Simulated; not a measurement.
**Geometry relaxation of GeSe (part 2 of 2)**

Continued. System: GeSe (slab, 4 atoms in the cell). Method: DFT PBE+D3(BJ), scalar-relativistic, plane waves, PAW, no spin polarisation; cutoff 420 eV, 8×6×1 k-mesh, Gaussian smearing of 0.02 eV. The structure derives from an entry of the Crystallography Open Database. It belongs to a series of runs on one base structure; here: strain along x -0.020, atoms relaxed.

Geometry of the input (Å; fractional positions):
```
3.8834  0.0000  0.0000
0.0000  4.2337  0.0000
0.0000  0.0000  31.5581
Ge 0.7500  0.5990  0.4616
Se 0.2500  0.0174  0.4588
Se 0.7500  0.5174  0.5412
Ge 0.2500  0.0990  0.5384
```

Output, continued:
```
--- 2D stress c σ (N/m, compression-positive) ---
        1.419459       0.000000       0.000000
        0.000000       0.920671       0.000000
        0.000000       0.000000       0.000000
  P = ½ c Tr σ = 1.1701 N/m
--- Band table (eV; the first three rows and the last of 20) ---
  k-point 0: bands = ["-52.0498", "-52.0497", "-52.0488", "-52.0486", "-52.0279", "-52.0278", "-52.0226", "-52.0224", "-52.0164", "-52.0161", "-29.0392", "-29.0343", "-29.0318", "-29.0318", "-29.0186", "-29.0098", "-29.0045", "-29.0004", "-28.9985", "-28.9924", "-18.7194", "-17.3455", "-11.7435", "-10.3898", "-8.4552", "-8.0959", "-7.6496", "-6.5166", "-6.2937", "-5.2732", "-2.9487", "-1.5803 (-1.5803°)", "-0.7890 (-0.7890°)", "-0.4508 (-0.4526°)", "-0.1604", "-0.0095"]
  k-point 1: bands = ["-52.0498", "-52.0497", "-52.0488", "-52.0486", "-52.0279", "-52.0278", "-52.0225", "-52.0224", "-52.0164", "-52.0162", "-29.0386", "-29.0345", "-29.0323", "-29.0321", "-29.0173", "-29.0097", "-29.0042", "-29.0007", "-28.9982", "-28.9929", "-18.5789", "-17.3320", "-12.2035", "-10.9416", "-8.4346", "-7.5380", "-7.4670", "-6.1994", "-5.7739", "-5.4534", "-2.9210", "-1.4829 (-1.4828°)", "-1.3068 (-1.3068°)", "-0.9790 (-0.9790°)", "-0.2314", "0.2099"]
  k-point 2: bands = ["-52.0498", "-52.0498", "-52.0487", "-52.0486", "-52.0278", "-52.0278", "-52.0225", "-52.0224", "-52.0163", "-52.0162", "-29.0371", "-29.0349", "-29.0335", "-29.0333", "-29.0143", "-29.0100", "-29.0035", "-29.0014", "-28.9974", "-28.9943", "-18.1978", "-17.3991", "-12.7932", "-11.9806", "-8.0285", "-6.9671", "-6.7999", "-6.0809", "-5.6852", "-4.5328", "-2.8781", "-2.5697", "-2.0509", "-1.5830", "-1.1881", "-0.6381"]
  k-point 19: bands = ["-52.0499", "-52.0499", "-52.0484", "-52.0484", "-52.0278", "-52.0278", "-52.0226", "-52.0226", "-52.0161", "-52.0161", "-29.0408", "-29.0408", "-29.0290", "-29.0290", "-29.0112", "-29.0112", "-29.0050", "-29.0050", "-28.9929", "-28.9929", "-17.1783", "-17.1783", "-12.1132", "-12.1132", "-9.5669", "-9.5669", "-8.3457", "-8.3457", "-6.3733", "-6.3733", "-1.3432", "-1.3432", "0.5382", "0.5382", "1.1745", "1.1745"]
  ° read free of the cell's end (the report's vacuum.weakly_bound_levels)
--- Relaxed structure (3 steps of the walk, 3 accepted, 0 SCFs on fresh bases) ---
  F+E_penalty+E_count = -19529.85638564 eV   max|allowed force component| = 1.356e-3 eV/Å
  cell:  # Å, volume = 518.8585 Å³
    - [3.88344728, 0.0, 0.0]
    - [0.0, 4.2337018477, 0.0]
    - [0.0, 0.0, 31.5581319993]
  atoms:
    - { symbol: Ge, position: [0.75, 0.5983152999310798, 0.4614220047962958] }
    - { symbol: Se, position: [0.25, 0.0180535994689201, 0.45855513497283545] }
    - { symbol: Se, position: [0.75, 0.5180535994689199, 0.5414448650271643] }
    - { symbol: Ge, position: [0.25, 0.09831529993107987, 0.5385779952037041] }
```

Trajectory as extended XYZ (Å, eV, eV/Å), 3 frames, from step=1 to step=3:
```
4
Lattice="3.8834 0.0000 0.0000 0.0000 4.2337 0.0000 0.0000 0.0000 31.5581" Properties=species:S:1:pos:R:3:forces:R:3 step=1 energy=-19529.85538
Ge    2.9126    2.5359   14.5675    0.0000  -0.0201  -0.0683
Se    0.9709    0.0737   14.4787    0.0000   0.0201  -0.0651
Se    2.9126    2.1905   17.0794    0.0000   0.0201   0.0651
Ge    0.9709    0.4190   16.9906    0.0000  -0.0201   0.0683
4
Lattice="3.8834 0.0000 0.0000 0.0000 4.2337 0.0000 0.0000 0.0000 31.5581" Properties=species:S:1:pos:R:3:forces:R:3 step=2 energy=-19529.85633
Ge    2.9126    2.5322   14.5586    0.0000   0.0082   0.0105
Se    0.9709    0.0773   14.4734    0.0000  -0.0082  -0.0011
Se    2.9126    2.1942   17.0848    0.0000  -0.0082   0.0011
Ge    0.9709    0.4154   16.9996    0.0000   0.0082  -0.0105
4
Lattice="3.8834 0.0000 0.0000 0.0000 4.2337 0.0000 0.0000 0.0000 31.5581" Properties=species:S:1:pos:R:3:forces:R:3 step=3 energy=-19529.85639
Ge    2.9126    2.5331   14.5616    0.0000   0.0005   0.0002
Se    0.9709    0.0764   14.4711    0.0000  -0.0006  -0.0014
Se    2.9126    2.1933   17.0870    0.0000  -0.0006   0.0014
Ge    0.9709    0.4162   16.9965    0.0000   0.0005  -0.0002
```

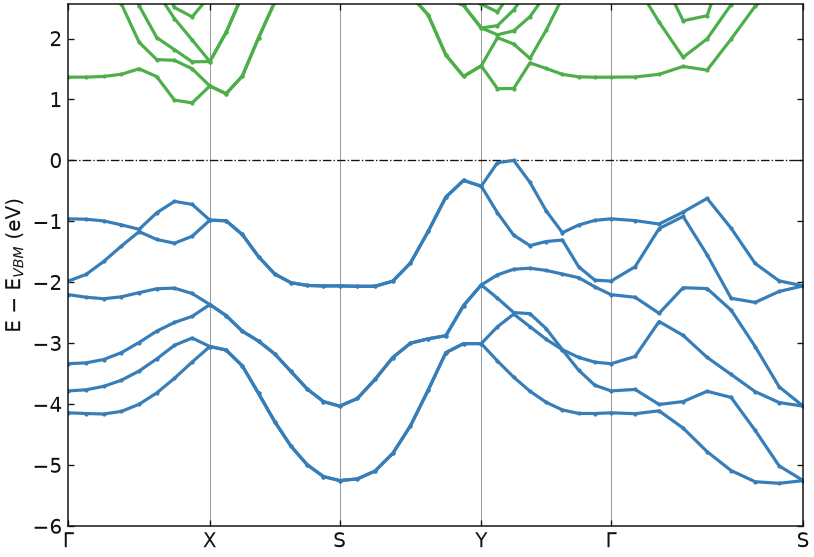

**Figure 1.** Band structure along Γ–X–S–Y–Γ–S, with energies from the valence-band top. There is a gap of 0.94 eV on this path, indirect, from between Y and Γ to between Γ and X.

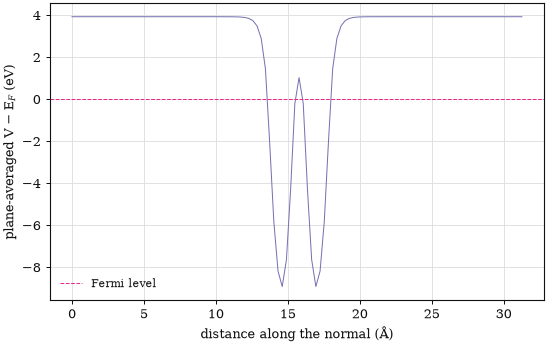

**Figure 2.** Plane average of the electrostatic potential energy of an electron across the cell, from the Fermi level. The vacuum level lies 3.93 eV above the Fermi level.

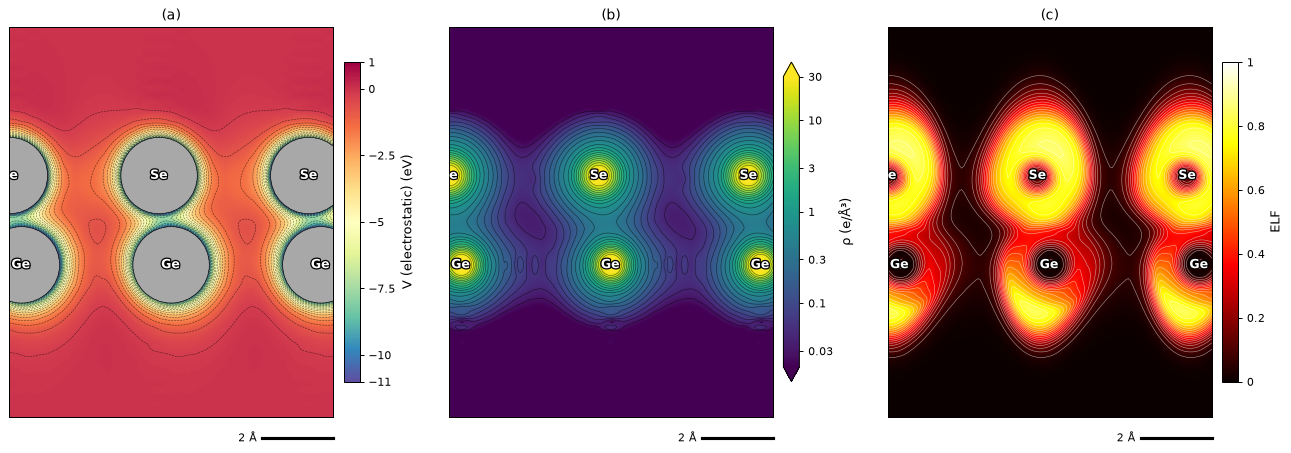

**Figure 3.** (a) electrostatic potential energy of an electron; (b) valence charge density (pseudo); (c) electron localisation function on the (100) plane of the calculation cell, a cut from vacuum to vacuum. Grey discs, where drawn, cover atomic cores. Atoms in the plane: Ge and Se. Ge–Se (2.55 Å): the density is about 0.46 e/Å³ at the midpoint; the ELF is about 0.70 at the midpoint. The density dies away to nearly zero in the vacuum. The plotted fields are those of the smooth pseudo-waves, so they aren't physical inside the PAW spheres.

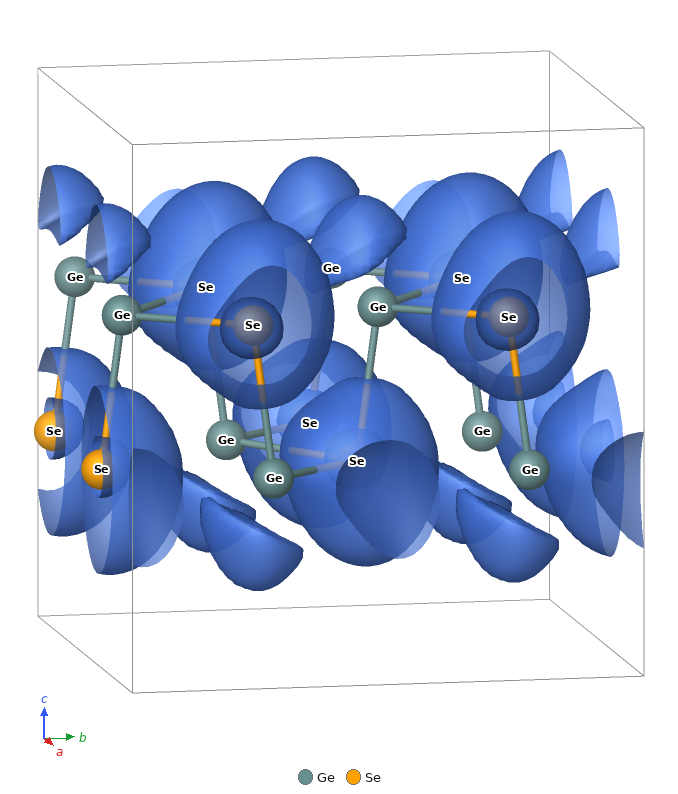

**Figure 4.** Isosurface of the electron localisation function at 0.6 (blue), seen slightly off an axis. Core shells and regions of very low density are left out. Sticks mark near contacts. Values along some short contacts: Ge–Se (2.55 Å): the ELF is about 0.70 at the midpoint. Ge–Se (2.63 Å): the ELF is about 0.65 at the midpoint.

Time and hardware: the PBE+D3(BJ) relaxation behind this (4 atoms in its input) took 92 s of wall time on 2 threads of Intel Xeon Platinum 8259CL (Skylake/Cascade Lake), with a peak memory of 1 GiB. The command was `dft run input.yaml --threads 2 --pin off --max-ram 5120MiB --backend cpu --events-out ev --progress --plain --runs-dir out`. The host was shared, so the time is rough. The program was a development build.
